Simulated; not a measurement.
Si14H5: geometry relaxation (part 1 of 4)

System: Si14H5 (slab, 19 atoms in the cell).
Method: DFT LDA, scalar-relativistic, plane waves, PAW, spin-polarised.

The structure derives from an entry of the Crystallography Open Database. The input holds or restrains some coordinates.

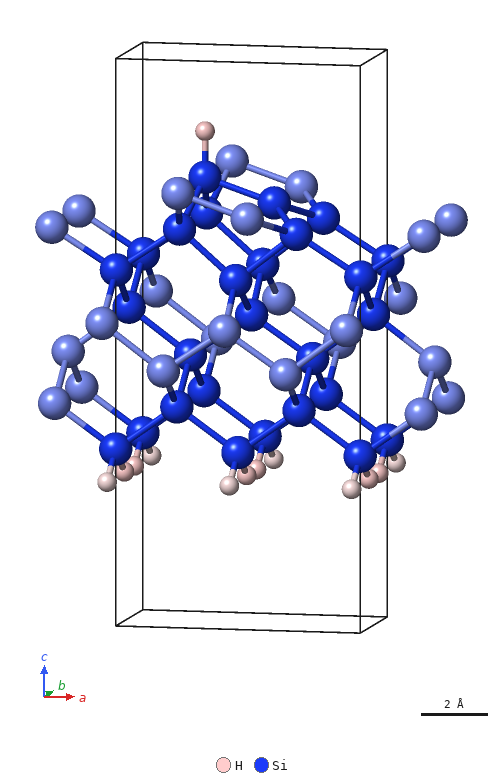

**Figure 1.** The starting structure (ball-and-stick view of the cell of the calculation, with the vacuum cut short, seen slightly off an axis; neighbours outside the cell are drawn fainter). An atom can appear more than once, as a periodic image.

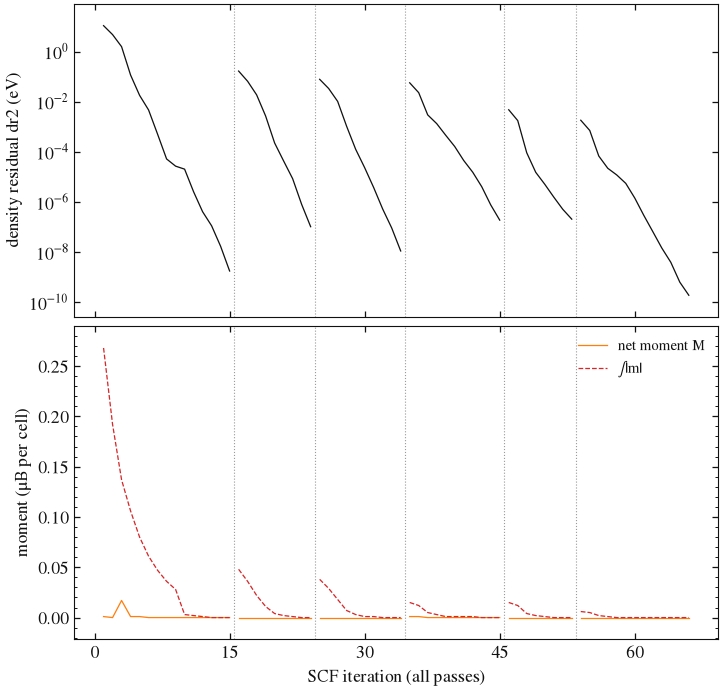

**Figure 2.** Convergence of the self-consistent field: density residual dr2 and magnetic moment against the SCF iteration. The dotted lines part the SCF passes of the relaxation: geometry steps, rejected trials and re-solves on a re-selected basis. The 6 passes take 8 to 15 iterations each, 66 in all. The net moment stays at 0.0 μB per cell, and ∫|m| falls to zero.

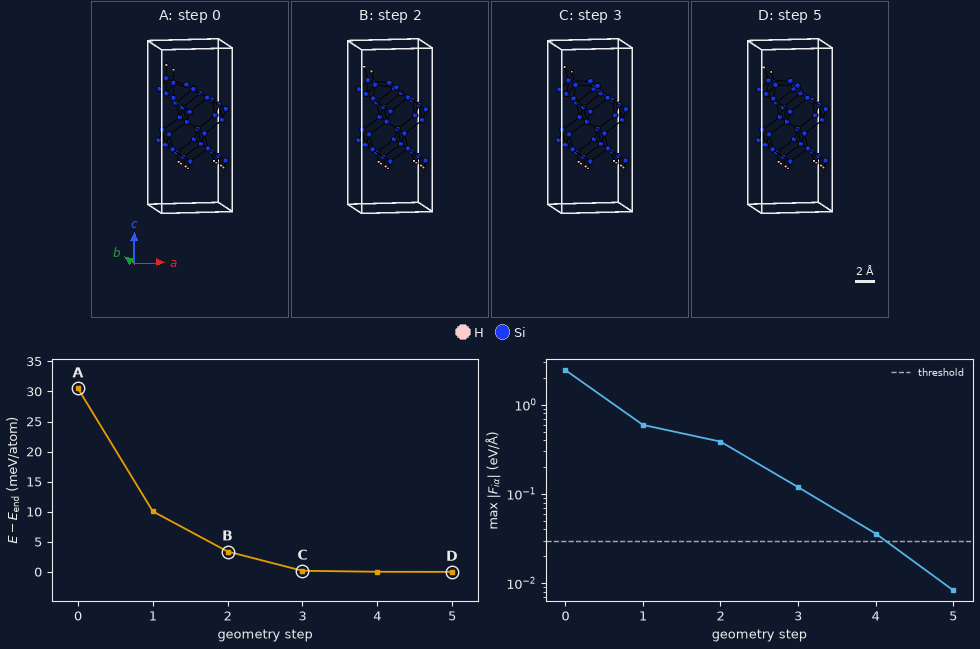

**Figure 3.** Frames of the restrained relaxation (ball-and-stick view of the 1 × 2 repeat of the cell, with the vacuum cut short (origin shifted), seen slightly off an axis) above the curves, on which the letters mark them (the first geometry is step 0 here and step 1 in the log).

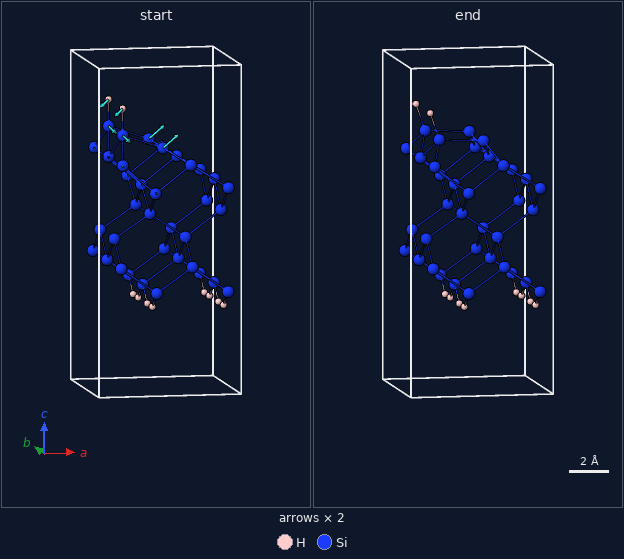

**Figure 4.** Before (left) and after (right) the restrained relaxation, at one scale (ball-and-stick view of the 1 × 2 repeat of the cell, with the vacuum cut short (origin shifted), seen slightly off an axis). The teal arrows give the displacements, magnified 2 times. Over 5 geometry steps the energy falls by 30.5 meV per atom. The largest force component left free by the constraints goes from 2.4 to 0.0083 eV/Å. The largest move is that of Si18, 0.59 Å. Largest moves by element: Si 0.59 Å, H 0.34 Å. The lattice vectors keep their values. Among the contacts that change: Si17–Si18 2.283 → 2.374 Å, Si17–H19 1.420 → 1.502 Å, Si14–Si16 2.401 → 2.352 Å, Si15–Si17 2.373 → 2.332 Å. Among the angles that change: Si15–Si17–Si18 88.1° → 104.2°, Si16–Si18–Si17 123.4° → 108.8°, Si14–Si16–Si18 78.7° → 92.8°. (Atoms are counted from 1 in the order of the input.)

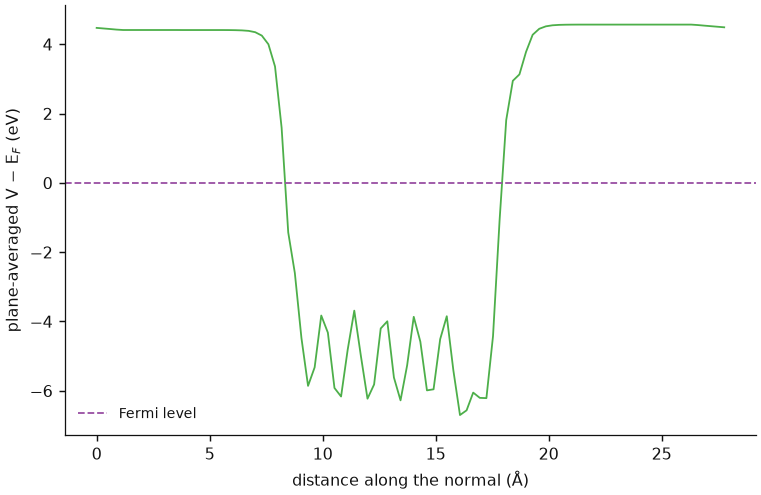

**Figure 5.** Plane average of the electrostatic potential energy of an electron across the cell, from the Fermi level. The vacuum level lies 4.57 eV above the Fermi level on the upper side and 4.41 eV on the lower.

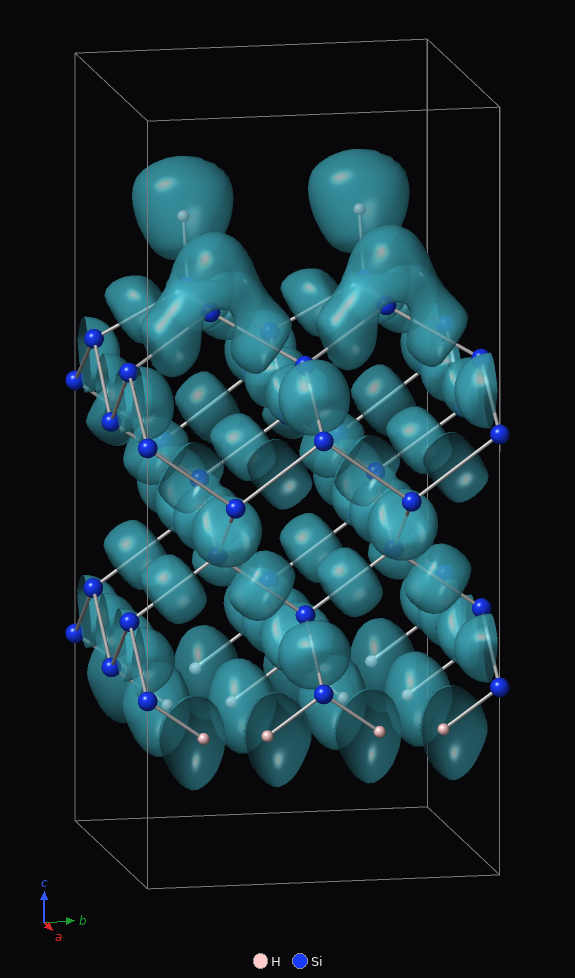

**Figure 6.** Isosurface of the electron localisation function at 0.75 (cyan), seen slightly off an axis. Core shells and regions of very low density are left out. Sticks mark near contacts. The fields are those of the smooth PAW valence density.

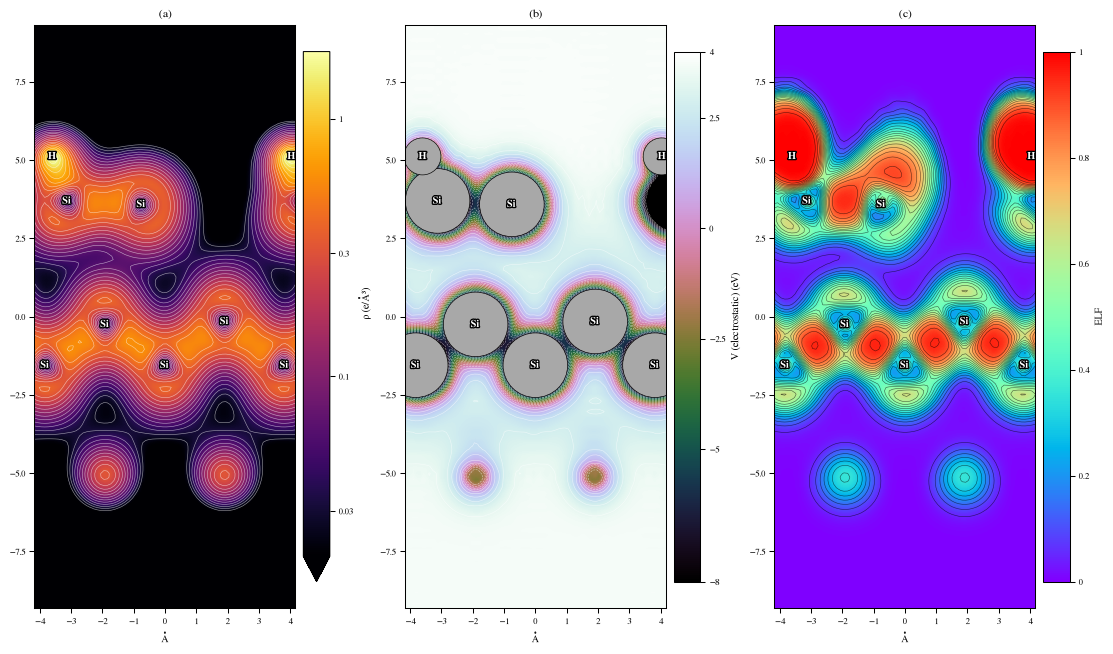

**Figure 7.** (a) valence pseudo-density; (b) electrostatic potential (local pseudopotential plus Hartree) felt by an electron; (c) ELF on the (010) plane of the calculation cell, a cut from vacuum to vacuum. Grey discs, where drawn, cover atomic cores. Atoms in the plane: Si and H. Si–Si (2.31 Å): ρ is about 0.6 e/Å³ halfway, a local maximum along the line; the ELF peaks at about 0.95 between the atoms (localised, shared-pair bonding). The density dies away to nearly zero in the vacuum.

These pictures come from the run below.

**The input**
```yaml
crystal:
  lattice:
    - [7.6395369087, 0.0, 0.0]
    - [0.0, 3.8197684544, 0.0]
    - [0.0, 0.0, 28.06327853]
  atoms:
    - { symbol: H, position: [0.5, 0.6815029459, 0.30288692] }
    - { symbol: H, position: [0.5, 0.3184970541, 0.30288692] }
    - { symbol: H, position: [0.0, 0.3184970541, 0.30288692] }
    - { symbol: H, position: [0.0, 0.6815029459, 0.30288692] }
    - { symbol: Si, position: [0.5, 0.0, 0.3335435662] }
    - { symbol: Si, position: [0.0, 0.0, 0.3335435662] }
    - { symbol: Si, position: [0.75, 0.0, 0.3816666708] }
    - { symbol: Si, position: [0.25, 0.0, 0.3816666708] }
    - { symbol: Si, position: [0.75, 0.5, 0.4297897754] }
    - { symbol: Si, position: [0.25, 0.5, 0.4297897754] }
    - { symbol: Si, position: [-0.0007496382, 0.5, 0.4801942665] }
    - { symbol: Si, position: [0.5003481639, 0.5, 0.4756298834] }
    - { symbol: Si, position: [0.00265467, 0.0, 0.5300082959] }
    - { symbol: Si, position: [0.4907053528, 0.0, 0.5221800762] }
    - { symbol: Si, position: [0.2609936836, 0.0, 0.5767866317] }
    - { symbol: Si, position: [0.7387060042, 0.0, 0.5747287256] }
    - { symbol: Si, position: [0.3098414888, 0.5, 0.6251697344] }
    - { symbol: Si, position: [0.5930632873, 0.5, 0.5992402701] }
    - { symbol: H, position: [0.3098414888, 0.5, 0.6757696669], spin: 1.0 }
basis:
  ecutwfc: 420
kpoints:
  mp_grid: { grid: [4, 8, 1] }
hamiltonian:
  xc: lda
scf:
  occupations: { method: gaussian, width: 0.05 }
output:
  forces: true
  eigenvalues: true
  populations: true
  write_density: true
  write_potential: true
  elf: true
  volumetric_format: npy
magnetization:
  spin_polarized: true
relax:
  adjacent_minimum: "off"
  f_tol: 0.03
  max_steps: 70
  constraints: [{ sites: [0, 1, 2, 3, 4, 5, 6, 7, 8, 9] }]
efield:
  axis: 3
  dipole_correction: true
```

Command:
```bash
dft run input.yaml --threads 2 --pin off --max-ram 5120MiB --backend cpu --events-out ev --progress --plain --runs-dir out
```

**What the program printed**
```
Engine: dft, x86_64-unknown-linux-gnu
Pseudopotentials: kind: paw
Pseudopotential: H, paw, valence charge 1, recommended cutoff 420 eV (normal), H.paw
Pseudopotential: Si, paw, valence charge 4, recommended cutoff 420 eV (normal), Si.paw
Functional definition: SPW92
  exchange = slater_x
  correlation = pw_c
Crystal: 19 atoms, lattice volume = 818.922 Å³
Basis set: ecut = 420 eV, 16025 PW (Γ)
Bands: 50, of which v1, the nominal top of the filled ones, is band 31 counted from 1 (30 counted from 0)
Symmetry: 2 space group operations
k-points: 15 of 32 (time reversal used)
Non-local potential: H, projectors of the file, l = 0: 2, l = 1: 1
Non-local potential: Si, projectors of the file, l = 0: 2, l = 1: 2, l = 2: 2
PAW form: soft (Blöchl's): semilocal exchange-correlation on the pseudo side does not see the compensation charge
PAW frozen core: Si, regenerated for the run's functional, and the local potential with it (the file was generated under x = pbe(κ = 0.804, μ = 0.2195149727645171), c = pbe(β = 0.06672455060314922))
PAW one-centre angular grid: H, 110 points (default); XC on 64 Gauss nodes
PAW one-centre angular grid: Si, 110 points (default); XC on 64 Gauss nodes
Initial density: superposition of atomic densities (neutral atoms: chi_scale 0, normalization atom)
Starting moments: Σ|m| = 1 μB on 1 of 19 sites
Initial wavefunctions: pseudopotential atomic-orbital guess
Functional: x = slater, c = lda
```
